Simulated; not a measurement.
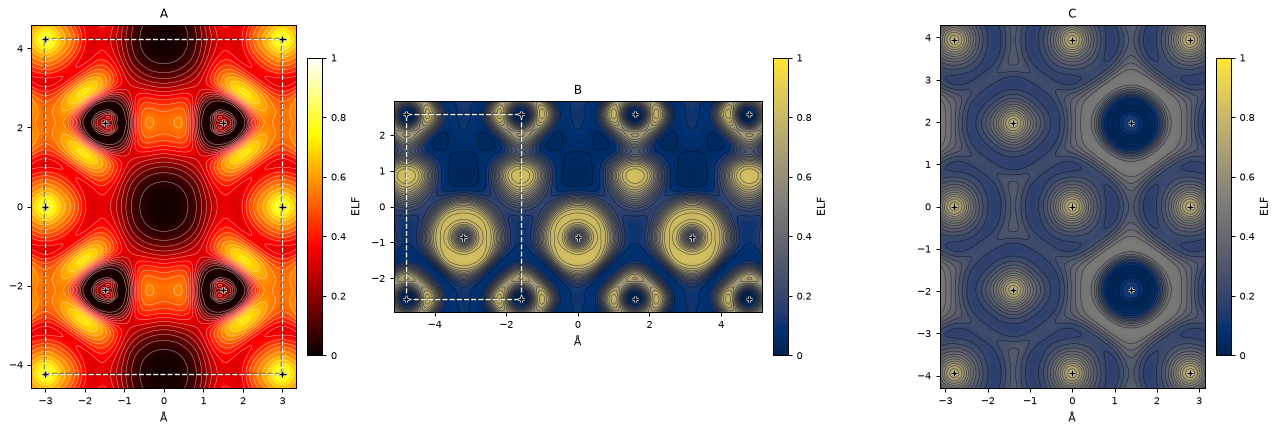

The electron localisation function of 3 systems, each on a plane through atoms (crosses mark nuclei in the plane).

The calculation used Kohn-Sham DFT of a periodic cell, PBEsol, built-in PAW.

System 1: Al₂Au, the (101) plane of the conventional cell. Space group Fm-3m.

System 2: AlNi₃, the (110) plane of the conventional cell. Space group Fm-3m; a cell that goes back to a database of computed crystals (as listed there, or changed since), not necessarily the ambient phase; computed pressure about 2 GPa in this cell; the program warned that a starting moment wasn't kept; spin-polarised, but the moments vanished.

```yaml
crystal:
  lattice:
    - [5.57856, 0.00000, 0.00000]
    - [0.00000, 5.57856, 0.00000]
    - [0.00000, 0.00000, 5.57856]
  atoms:
    - { symbol: Ni, position: [0.75000, 0.25000, 0.25000] }
    - { symbol: Ni, position: [0.25000, 0.75000, 0.25000] }
    - { symbol: Ni, position: [0.25000, 0.25000, 0.75000] }
    - { symbol: Ni, position: [0.75000, 0.75000, 0.75000] }
    - { symbol: Ni, position: [0.00000, 0.00000, 0.00000] }
    - { symbol: Ni, position: [0.50000, 0.50000, 0.00000] }
    - { symbol: Ni, position: [0.50000, 0.00000, 0.50000] }
    - { symbol: Ni, position: [0.00000, 0.50000, 0.50000] }
    - { symbol: Ni, position: [0.25000, 0.25000, 0.25000] }
    - { symbol: Ni, position: [0.75000, 0.75000, 0.25000] }
    - { symbol: Ni, position: [0.75000, 0.25000, 0.75000] }
    - { symbol: Ni, position: [0.25000, 0.75000, 0.75000] }
    - { symbol: Al, position: [0.50000, 0.00000, 0.00000] }
    - { symbol: Al, position: [0.00000, 0.50000, 0.00000] }
    - { symbol: Al, position: [0.00000, 0.00000, 0.50000] }
    - { symbol: Al, position: [0.50000, 0.50000, 0.50000] }
```

System 3: TiO, the (110) plane of the conventional cell. Space group P-6m2; computed pressure about −39 GPa in this cell.

```xyz
2
Lattice="2.9900 0.0000 0.0000 -1.4950 2.5894 0.0000 0.0000 0.0000 3.1939" Properties=species:S:1:pos:R:3 pbc="T T T"
Ti    1.4950    0.8631    0.0000
O     0.0000    0.0000    1.5970
```

> Which map belongs to which system?

Panel A is system 1, Al₂Au: the plane holds Au and Al. Al–Au (2.60 Å): the ELF is about 0.50 at the midpoint. Panel B is system 3, TiO: the plane holds Ti and O. Ti–O (2.35 Å): the ELF peaks at about 0.85 in the valence shell of O, 0.6 Å from its nucleus, and is about 0.10 at the midpoint (no localised pair shows between them). Panel C is system 2, AlNi₃: the plane holds Ni and Al. Ni–Ni (2.42 Å): the ELF is about 0.25 at the midpoint; no shared electron pair shows on this line.

Wall-clock times: PBEsol single point (2 atoms), 2.5 s on one thread of Intel Xeon at 2.3 GHz; PBEsol band structure (3 atoms), 2.8 s on 2 threads of Arm Neoverse V2; PBEsol cell relaxation (4 atoms), 15 s on 2 threads of Arm Neoverse V2. Launch command of the longest: `dft run input.yaml --threads 2 --pin off --max-ram 5632MiB --backend cpu --events-out ev --progress --plain --runs-dir out`. Each time covers all that its run computed. The hosts were shared, and the program was a development build.
